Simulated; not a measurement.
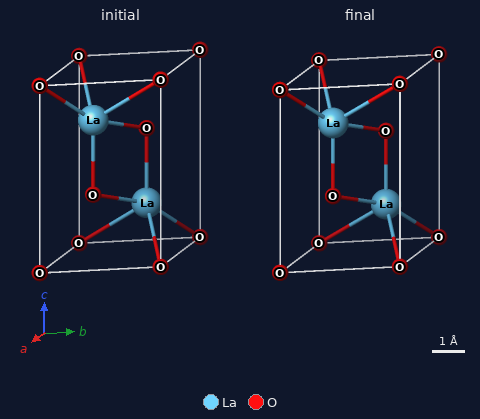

The structure of a crystal of La₂O₃ (built on the database structure type) before (left) and after (right) a relaxation, at one scale.

The picture is a ball-and-stick view of the cell of the calculation, seen slightly off an axis.

Theory: DFT, PBEsol, plane waves, PAW. (plane-wave cutoff 420 eV; k-point mesh 6 × 6 × 4; occupations fermi dirac; smearing width 0.02 eV; no spin polarisation; cell and atoms relaxed; force threshold 0.005 eV/Å)

Describe what moved and what it gained.

Answer. After 5 accepted moves (8 points after the start) the energy has fallen by 50.3 meV per cell of the calculation. Largest force component: 0.11 eV/Å at the start, 0.00052 eV/Å at the end. Pressure: −4.75 GPa at the start and −0.01 GPa at the end. The line search rejected the trial step at point 1 of the run, counted from 0. At 2 points the geometry stayed and the basis and grid were re-selected for the new cell (energy shift of 7.5 meV per cell of the calculation at most each time). The largest moves relative to the cell, 0.012 Å, are those of La atoms. By element the largest moves are La 0.012 Å, O 0.004 Å. The volume changes by −4.1 %, with a = b 3.940 → 3.906 Å (−0.9 %), c 6.187 → 6.041 Å (−2.4 %). Among the contacts that change: La–O 2.742 → 2.699 Å, La–O 2.462 → 2.420 Å, La–O 2.370 → 2.349 Å. The space group stays P-3m1 (No. 164).

The PBEsol relaxation behind this (5 atoms in its input) took 8.8 s on 4 threads of Arm Neoverse V1, with a peak memory of 0.45 GiB. The command was `dft run input.yaml --threads 4 --pin off --max-ram 6451MiB --backend cpu --events-out ev --progress --plain --runs-dir out`. The host was shared, so the time is rough. The program was a development build.
